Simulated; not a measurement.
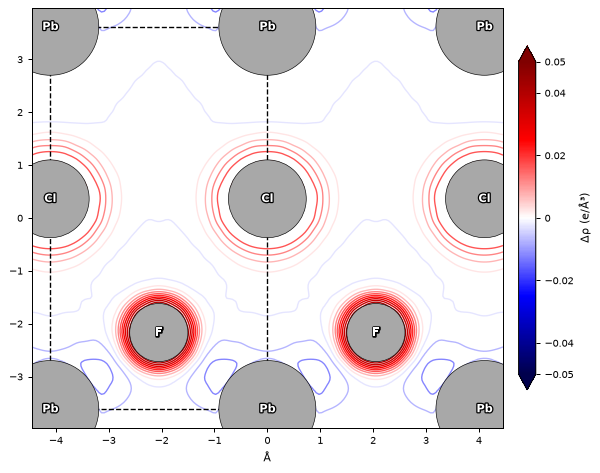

PbClF. Difference of the valence pseudo-densities of two functionals at the same geometry, on the (010) plane of the calculation cell: r2SCAN less LDA.

Both computed with an electronic-structure code (plane waves, PAW), on the same k-point mesh. Grey discs cover the atomic cores.

```cif
data_structure
_symmetry_space_group_name_H-M 'P 1'
_symmetry_Int_Tables_number 1
_cell_length_a 4.1060
_cell_length_b 4.1060
_cell_length_c 7.2300
_cell_angle_alpha 90.000
_cell_angle_beta 90.000
_cell_angle_gamma 90.000
_cell_volume 121.89
loop_
_atom_site_label
_atom_site_type_symbol
_atom_site_fract_x
_atom_site_fract_y
_atom_site_fract_z
_atom_site_occupancy
Pb1 Pb 0.50000 0.00000 0.80000 1
Pb2 Pb 0.00000 0.50000 0.20000 1
Cl1 Cl 0.50000 0.00000 0.35000 1
Cl2 Cl 0.00000 0.50000 0.65000 1
F1 F 0.50000 0.50000 0.00000 1
F2 F 0.00000 0.00000 0.00000 1
```

Q: What does the difference map show?

A: Against LDA, r2SCAN gives less density around Pb (−0.008 e/Å³ on average at 1.1 Å from the nucleus), more density around Cl (+0.018 e/Å³ on average at 0.9 Å from the nucleus), more density around F (+0.020 e/Å³ on average at 0.7 Å from the nucleus), less density in the space between the atoms (−0.002 e/Å³ on average) and a change of −0.013 e/Å³ at the midpoint of Pb–F.

Wall-clock times with 6 atoms in the input: LDA band structure, 40 s; r2SCAN band structure, 70 s. They ran on 2 threads of Intel Xeon at 2.5 GHz (Skylake/Cascade Lake). Launch command: `dft run input.yaml --threads 2 --pin off --max-ram 5632MiB --backend cpu --events-out ev --progress --plain --runs-dir out`. Each time covers all that its run computed. The hosts were shared, so the times are rough. The program was a development build.
